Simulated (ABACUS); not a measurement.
**Run report: LiF, band-structure run**

The run: band-structure run of LiF (2 atoms in the cell). Method and program: Kohn-Sham DFT of a periodic cell, RPBE, unnamed-code NC PBE, no spin polarisation (ABACUS 3.10.1).

The structure derives from an entry of the Crystallography Open Database. It belongs to a series of runs on one base structure; here: bands on the converged density.

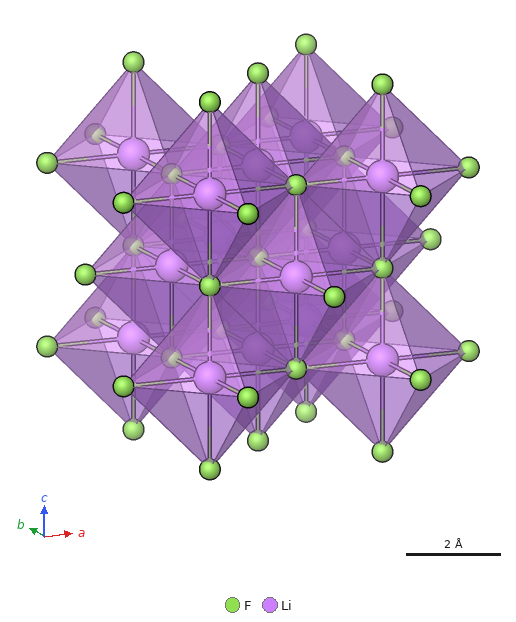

The structure (polyhedral view of the cell 4 times as large as that of the calculation, set on its symmetry axes, seen slightly off an axis; polyhedra are completed across the faces of the cell).

Summary:

```csv
quantity,value
outcome,converged
space group (tolerance 0.01 Å),Fm-3m (225)
electrons treated,10
Fermi energy of the self-consistent step,2.289 eV
gap on the band path,9.34 eV
hardware,"4 threads of Intel Xeon (Granite Rapids), 16 GiB of memory available, shared host"
wall time,3.8 s (CPU time 14 s)
peak memory,0.36 GiB
```

Input file:
```
INPUT_PARAMETERS
suffix              LiF
calculation         nscf
basis_type          pw
pseudo_dir          ./
symmetry            -1
dft_functional      GGA_X_RPBE+GGA_C_PBE
ecutwfc             98.0
pseudo_rcut         10
nspin               1
nbands              15
ks_solver           dav
smearing_method     fd
smearing_sigma      0.00367493
scf_thr             1e-08
scf_nmax            100
mixing_type         broyden
mixing_beta         0.7
init_chg            file
pw_diag_thr         1e-07
out_band            1
kpar                4
```

File STRU:
```
ATOMIC_SPECIES
F 18.9984 F.upf
Li 6.9400 Li.upf

LATTICE_CONSTANT
1.8897261246

LATTICE_VECTORS
0.0000000000 2.0140000000 2.0140000000
2.0140000000 0.0000000000 2.0140000000
2.0140000000 2.0140000000 0.0000000000

ATOMIC_POSITIONS
Direct

F
0.0
1
0.5000000000 0.5000000000 0.5000000000 1 1 1

Li
0.0
1
0.0000000000 0.0000000000 0.0000000000 1 1 1
```

File KPT:
```
K_POINTS
12
Line
0.00000000 0.00000000 0.00000000 10 // G
0.50000000 0.00000000 0.50000000 10 // X
0.50000000 0.25000000 0.75000000 10 // W
0.37500000 0.37500000 0.75000000 10 // K
0.00000000 0.00000000 0.00000000 10 // G
0.50000000 0.50000000 0.50000000 10 // L
0.62500000 0.25000000 0.62500000 10 // U
0.50000000 0.25000000 0.75000000 10 // W
0.50000000 0.50000000 0.50000000 10 // L
0.37500000 0.37500000 0.75000000 1 // K
0.62500000 0.25000000 0.62500000 10 // U
0.50000000 0.00000000 0.50000000 1 // X
```

Launched with:
```bash
OMP_NUM_THREADS=1 mpirun -np 4 abacus > log
```

Output:
```
ABACUS v3.10.1

               Atomic-orbital Based Ab-initio Computation at UStc

 ------------------------------------------------------------------------------------

 READING GENERAL INFORMATION
                           global_out_dir = OUT.LiF/
                           global_in_card = INPUT
                               pseudo_dir = ./
                              orbital_dir =
                                    DSIZE = 4
                                    GSIZE = 1

 READING UNITCELL INFORMATION
                                    ntype = 2
                  lattice constant (Bohr) = 1.88973
              lattice constant (Angstrom) = 1

 READING ATOM TYPE 1
                               atom label = F
                      L=0, number of zeta = 1
                      L=1, number of zeta = 1
                      L=2, number of zeta = 1
             number of atom for this type = 1

 READING ATOM TYPE 2
                               atom label = Li
                      L=0, number of zeta = 1
                      L=1, number of zeta = 1
                      L=2, number of zeta = 1
             number of atom for this type = 1

                        TOTAL ATOM NUMBER = 2
DIRECT COORDINATES
    atom                   x                   y                   z     mag                  vx                  vy                  vz
taud_F1            0.5000000000        0.5000000000        0.5000000000  0.0000        0.0000000000        0.0000000000        0.0000000000
taud_Li1            0.0000000000        0.0000000000        0.0000000000  0.0000        0.0000000000        0.0000000000        0.0000000000

                          Volume (Bohr^3) = 110.257
                             Volume (A^3) = 16.3383

 Lattice vectors: (Cartesian coordinate: in unit of a_0)
                   +0              +2.014              +2.014
               +2.014                  +0              +2.014
               +2.014              +2.014                  +0
 Reciprocal vectors: (Cartesian coordinate: in unit of 2 pi/a_0)
            -0.248262           +0.248262           +0.248262
            +0.248262           -0.248262           +0.248262
            +0.248262           +0.248262           -0.248262
 The esolver type has been set to : ksdft_pw

                PAO radial cut off (Bohr) = 10

 Read in pseudopotential file is F.upf
                     pseudopotential type = NC
          exchange-correlation functional = PBE
                 nonlocal core correction = 1
                        valence electrons = 7
                                     lmax = 2
                           number of zeta = 2
                     number of projectors = 5
                           L of projector = 0
                           L of projector = 0
                           L of projector = 1
                           L of projector = 1
                           L of projector = 2
 XC functional updated to : GGA_X_RPBE+GGA_C_PBE
          exchange-correlation functional = GGA_X_RPBE+GGA_C_PBE
                PAO radial cut off (Bohr) = 10

 Read in pseudopotential file is Li.upf
                     pseudopotential type = NC
          exchange-correlation functional = PBE
                 nonlocal core correction = 0
                        valence electrons = 3
                                     lmax = 1
                           number of zeta = 2
                     number of projectors = 4
                           L of projector = 0
                           L of projector = 0
                           L of projector = 1
                           L of projector = 1
 XC functional updated to : GGA_X_RPBE+GGA_C_PBE
          exchange-correlation functional = GGA_X_RPBE+GGA_C_PBE
     initial pseudo atomic orbital number = 6

 SETUP THE ELECTRONS NUMBER
             electron number of element F = 7
       total electron number of element F = 7
            electron number of element Li = 3
      total electron number of element Li = 3
            AUTOSET number of electrons:  = 10
                           occupied bands = 5
                                   NBANDS = 15
                                   NLOCAL = 18

%%%%%%%%%%%%%%%%%%%%%%%%%%%%%%%%%%%%%%%%%%%%%%%%%%%%%%%%%%%%%%%%%%%%%%%%%%%%%%%%%%%%%%%%%%%%%%%%%%%%%%%%%%
 Warning: the number of valence electrons in pseudopotential > 1 for Li: [He] 2s1
 Pseudopotentials with additional electrons can yield (more) accurate outcomes, but may be less efficient.
 If you're confident that your chosen pseudopotential is appropriate, you can safely ignore this warning.
%%%%%%%%%%%%%%%%%%%%%%%%%%%%%%%%%%%%%%%%%%%%%%%%%%%%%%%%%%%%%%%%%%%%%%%%%%%%%%%%%%%%%%%%%%%%%%%%%%%%%%%%%%

 SETUP THE PLANE WAVE BASIS
 energy cutoff for charge/potential (unit:Ry) = 392
            fft grid for charge/potential = [ 36, 36, 36 ]
                        fft grid division = [ 1, 1, 1 ]
        big fft grid for charge/potential = [ 36, 36, 36 ]
                                     nbxx = 46656
                                     nrxx = 46656

 SETUP PLANE WAVES FOR CHARGE/POTENTIAL
                    number of plane waves = 14331
                         number of sticks = 769

 PARALLEL PW FOR CHARGE/POTENTIAL
     PROC   COLUMNS(POT)             PW
        1            769          14331
 --------------- sum -------------------
        1            769          14331
                            number of |g| = 193
                                  max |g| = 35.1931
                                  min |g| = 0

----------- Double Check Mixing Parameters Begin ------------
mixing_type: broyden
mixing_beta: 0.7
mixing_gg0: 1
mixing_gg0_min: 0.1
mixing_ndim: 8
----------- Double Check Mixing Parameters End ------------

 SETUP K-POINTS
                                    nspin = 1
                                   nkstot = 102
K-POINTS DIRECT COORDINATES
 KPOINTS    DIRECT_X    DIRECT_Y    DIRECT_Z  WEIGHT
       1  0.00000000  0.00000000  0.00000000  1.0000
       2  0.05000000  0.00000000  0.05000000  1.0000
       3  0.10000000  0.00000000  0.10000000  1.0000
       4  0.15000000  0.00000000  0.15000000  1.0000
       5  0.20000000  0.00000000  0.20000000  1.0000
       6  0.25000000  0.00000000  0.25000000  1.0000
       7  0.30000000  0.00000000  0.30000000  1.0000
       8  0.35000000  0.00000000  0.35000000  1.0000
       9  0.40000000  0.00000000  0.40000000  1.0000
      10  0.45000000  0.00000000  0.45000000  1.0000
      11  0.50000000  0.00000000  0.50000000  1.0000
      12  0.50000000  0.02500000  0.52500000  1.0000
      13  0.50000000  0.05000000  0.55000000  1.0000
      14  0.50000000  0.07500000  0.57500000  1.0000
      15  0.50000000  0.10000000  0.60000000  1.0000
      16  0.50000000  0.12500000  0.62500000  1.0000
      17  0.50000000  0.15000000  0.65000000  1.0000
      18  0.50000000  0.17500000  0.67500000  1.0000
      19  0.50000000  0.20000000  0.70000000  1.0000
      20  0.50000000  0.22500000  0.72500000  1.0000
      21  0.50000000  0.25000000  0.75000000  1.0000
      22  0.48750000  0.26250000  0.75000000  1.0000
      23  0.47500000  0.27500000  0.75000000  1.0000
      24  0.46250000  0.28750000  0.75000000  1.0000
      25  0.45000000  0.30000000  0.75000000  1.0000
      26  0.43750000  0.31250000  0.75000000  1.0000
      27  0.42500000  0.32500000  0.75000000  1.0000
      28  0.41250000  0.33750000  0.75000000  1.0000
      29  0.40000000  0.35000000  0.75000000  1.0000
      30  0.38750000  0.36250000  0.75000000  1.0000
[... 72 further k points ...]

           k-point number in this process = 26
       minimum distributed K point number = 25

[... K-POINTS CARTESIAN COORDINATES: 26 rows ...]

[... K-POINTS DIRECT COORDINATES: 26 rows ...]

 SETUP PLANE WAVES FOR WAVE FUNCTIONS
     energy cutoff for wavefunc (unit:Ry) = 98
              fft grid for wave functions = [ 36, 36, 36 ]
                    number of plane waves = 2397
                         number of sticks = 241

 PARALLEL PW FOR WAVE FUNCTIONS
     PROC   COLUMNS(POT)             PW
        1            241           2397
 --------------- sum -------------------
        1            241           2397

 SETUP NONLOCAL PSEUDOPOTENTIALS IN PLANE WAVE BASIS
 F non-local projectors:
 projector 1 L=0
 projector 2 L=0
 projector 3 L=1
 projector 4 L=1
 projector 5 L=2
 Li non-local projectors:
 projector 1 L=0
 projector 2 L=0
 projector 3 L=1
 projector 4 L=1
      TOTAL NUMBER OF NONLOCAL PROJECTORS = 21

 Init Non-Local PseudoPotential table :
 Init Non-Local-Pseudopotential done.

                                     npwx = 1824

 Make real space PAO into reciprocal space.
       max mesh points in Pseudopotential = 1001
     dq(describe PAO in reciprocal space) = 0.01
                                    max q = 1192

 number of pseudo atomic orbitals for F is 2

 number of pseudo atomic orbitals for Li is 2
WARNING: norm of atomic wavefunction # 2 of atomic type Li is 0.997717, renormalized

 -------------------------------------------
 NONSELF-CONSISTENT
 -------------------------------------------
                                 init_chg = file
 try to read charge from file
 Read in the charge density: OUT.LiF//LiF-CHARGE-DENSITY.restart

 PW ALGORITHM --------------- ION=   1  ELEC=   1--------------------------------
 k(1/102) Iter steps (avg)=10 threshold=1e-07
 k(2/102) Iter steps (avg)=11 threshold=1e-07
 k(3/102) Iter steps (avg)=10 threshold=1e-07
 k(4/102) Iter steps (avg)=10 threshold=1e-07
 k(5/102) Iter steps (avg)=12 threshold=1e-07
 k(6/102) Iter steps (avg)=14 threshold=1e-07
 k(7/102) Iter steps (avg)=18 threshold=1e-07
 k(8/102) Iter steps (avg)=18 threshold=1e-07
 k(9/102) Iter steps (avg)=18 threshold=1e-07
 k(10/102) Iter steps (avg)=19 threshold=1e-07
 k(11/102) Iter steps (avg)=18 threshold=1e-07
 k(12/102) Iter steps (avg)=18 threshold=1e-07
 k(13/102) Iter steps (avg)=17 threshold=1e-07
 k(14/102) Iter steps (avg)=18 threshold=1e-07
 k(15/102) Iter steps (avg)=17 threshold=1e-07
 k(16/102) Iter steps (avg)=19 threshold=1e-07
 k(17/102) Iter steps (avg)=19 threshold=1e-07
 k(18/102) Iter steps (avg)=19 threshold=1e-07
 k(19/102) Iter steps (avg)=19 threshold=1e-07
 k(20/102) Iter steps (avg)=19 threshold=1e-07
 k(21/102) Iter steps (avg)=21 threshold=1e-07
 k(22/102) Iter steps (avg)=20 threshold=1e-07
 k(23/102) Iter steps (avg)=19 threshold=1e-07
 k(24/102) Iter steps (avg)=21 threshold=1e-07
 k(25/102) Iter steps (avg)=19 threshold=1e-07
 k(26/102) Iter steps (avg)=22 threshold=1e-07
[... levels at 26 k points of this process ...]

 Density error is 0.00000000000
                          Error Threshold = 1.00000000000e-07
----------------------------------------------------------
     Energy           Rydberg                 eV
----------------------------------------------------------
 E_KohnSham     -65.0707477426       -885.3329424193
 E_KS(sigma->0) -65.0707477426       -885.3329424193
 E_Harris       -65.0707477426       -885.3329424193
 E_band         -8.6707548264        -117.9716716005
 E_one_elec     -26.0189654625       -354.0061863546
 E_Hartree      17.3468339825        236.0157844221
 E_xc           -15.4503395991       -210.2126545827
 E_Ewald        -40.9482766635       -557.1298859041
 E_entropy(-TS) -0.0000000000        -0.0000000000
 E_descf        0.0000000000         0.0000000000
 E_exx          0.0000000000         0.0000000000
 E_Fermi        0.1809039060         2.4613239117
----------------------------------------------------------

 charge density convergence is achieved
 final etot is -885.33294242 eV
 EFERMI = 2.4613239117 eV

 STATE ENERGY(eV) AND OCCUPATIONS    NSPIN == 1
 1/26 kpoint (Cartesian) = 0.0000 0.0000 0.0000 (1807 pws)
       1       -40.1585      0.0196078
       2       -18.9022      0.0196078
       3        1.06223      0.0196078
       4        1.06223      0.0196078
       5        1.06223      0.0196078
       6        10.4046    1.98757e-71
       7        25.3174        0.00000
       8        25.3174        0.00000
       9        25.3174        0.00000
      10        25.6696        0.00000
      11        25.6696        0.00000
      12        25.6696        0.00000
      13        28.7360        0.00000
      14        32.7778        0.00000
      15        32.7778        0.00000

 2/26 kpoint (Cartesian) = 0.0000 0.024826 0.0000 (1820 pws)
       1       -40.1568      0.0196078
       2       -18.8891      0.0196078
       3       0.997640      0.0196078
       4        1.03749      0.0196078
       5        1.03749      0.0196078
       6        10.5080    2.51084e-72
       7        24.3683        0.00000
       8        24.3683        0.00000
       9        24.8905        0.00000
      10        24.9062        0.00000
      11        26.8443        0.00000
      12        26.8443        0.00000
      13        29.6998        0.00000
      14        32.8659        0.00000
      15        33.2767        0.00000

 3/26 kpoint (Cartesian) = 0.0000 0.049652 0.0000 (1824 pws)
       1       -40.1516      0.0196078
       2       -18.8502      0.0196078
       3       0.808125      0.0196078
       4       0.965947      0.0196078
       5       0.965947      0.0196078
       6        10.8125    5.68524e-75
       7        23.4813        0.00000
       8        23.4813        0.00000
       9        23.5626        0.00000
      10        23.9628        0.00000
      11        28.4024        0.00000
      12        28.4024        0.00000
      13        31.5819        0.00000
      14        33.1295        0.00000
      15        34.4064        0.00000

 4/26 kpoint (Cartesian) = 0.0000 0.074479 0.0000 (1816 pws)
       1       -40.1436      0.0196078
       2       -18.7868      0.0196078
       3       0.506803      0.0196078
       4       0.855256      0.0196078
       5       0.855256      0.0196078
       6        11.3013    3.23248e-79
       7        22.2692        0.00000
       8        22.7967        0.00000
       9        22.7967        0.00000
      10        22.8953        0.00000
      11        30.1860        0.00000
      12        30.1860        0.00000
      13        33.5671        0.00000
      14        33.7990        0.00000
      15        35.5262        0.00000

 5/26 kpoint (Cartesian) = 0.0000 0.099305 0.0000 (1808 pws)
       1       -40.1337      0.0196078
       2       -18.7018      0.0196078
       3       0.116544      0.0196078
       4       0.717079      0.0196078
       5       0.717079      0.0196078
       6        11.9475    7.88295e-85
       7        21.1141        0.00000
       8        21.9087        0.00000
       9        22.2980        0.00000
      10        22.2980        0.00000
      11        32.1822        0.00000
      12        32.1822        0.00000
      13        34.1751        0.00000
      14        36.1434        0.00000
      15        36.2469        0.00000

 6/26 kpoint (Cartesian) = 0.0000 0.12413 0.0000 (1812 pws)
       1       -40.1229      0.0196078
       2       -18.6006      0.0196078
       3      -0.329558      0.0196078
       4       0.565626      0.0196078
       5       0.565626      0.0196078
       6        12.7152        0.00000
       7        20.1241        0.00000
       8        21.0711        0.00000
       9        21.9599        0.00000
      10        21.9599        0.00000
      11        34.3753        0.00000
      12        34.3753        0.00000
      13        34.9468        0.00000
      14        36.1424        0.00000
      15        38.8989        0.00000

[... levels at 20 further k points ...]

 --------------------------------------------
 !FINAL_ETOT_IS -885.3329424193332 eV
 --------------------------------------------

 Output bands in file: OUT.LiF/BANDS_1.dat
```

Standard output:
```
ABACUS v3.10.1

               Atomic-orbital Based Ab-initio Computation at UStc

 dft_functional readin is: GGA_X_RPBE+GGA_C_PBE
 dft_functional in pseudopot file is: PBE
 Please make sure this is what you need
 dft_functional readin is: GGA_X_RPBE+GGA_C_PBE
 dft_functional in pseudopot file is: PBE
 Please make sure this is what you need

%%%%%%%%%%%%%%%%%%%%%%%%%%%%%%%%%%%%%%%%%%%%%%%%%%%%%%%%%%%%%%%%%%%%%%%%%%%%%%%%%%%%%%%%%%%%%%%%%%%%%%%%%
 Warning: the number of valence electrons in pseudopotential > 1 for Li: [He] 2s1
 Pseudopotentials with additional electrons can yield (more) accurate outcomes, but may be less efficient.
 If you're confident that your chosen pseudopotential is appropriate, you can safely ignore this warning.
%%%%%%%%%%%%%%%%%%%%%%%%%%%%%%%%%%%%%%%%%%%%%%%%%%%%%%%%%%%%%%%%%%%%%%%%%%%%%%%%%%%%%%%%%%%%%%%%%%%%%%%%%

 UNIFORM GRID DIM        : 36 * 36 * 36
 UNIFORM GRID DIM(BIG)   : 36 * 36 * 36
func,idGGA_X_RPBE 117
func,idGGA_C_PBE 130
 ---------------------------------------------------------
 ---------------------------------------------------------
 SPIN    KPOINTS         PROCESSORS  THREADS
 1       102             4           4
 ---------------------------------------------------------
 Use plane wave basis
 ---------------------------------------------------------
 ELEMENT NATOM       XC
 F       1
 Li      1
 ---------------------------------------------------------
 Initial plane wave basis and FFT box
 ---------------------------------------------------------
 -------------------------------------------
 NONSELF-CONSISTENT :
 -------------------------------------------
 START CHARGE      : file
 ITER       ETOT/eV          EDIFF/eV         DRHO     TIME/s
 DA1     -8.85332942e+02   0.00000000e+00   0.0000e+00   3.25
```
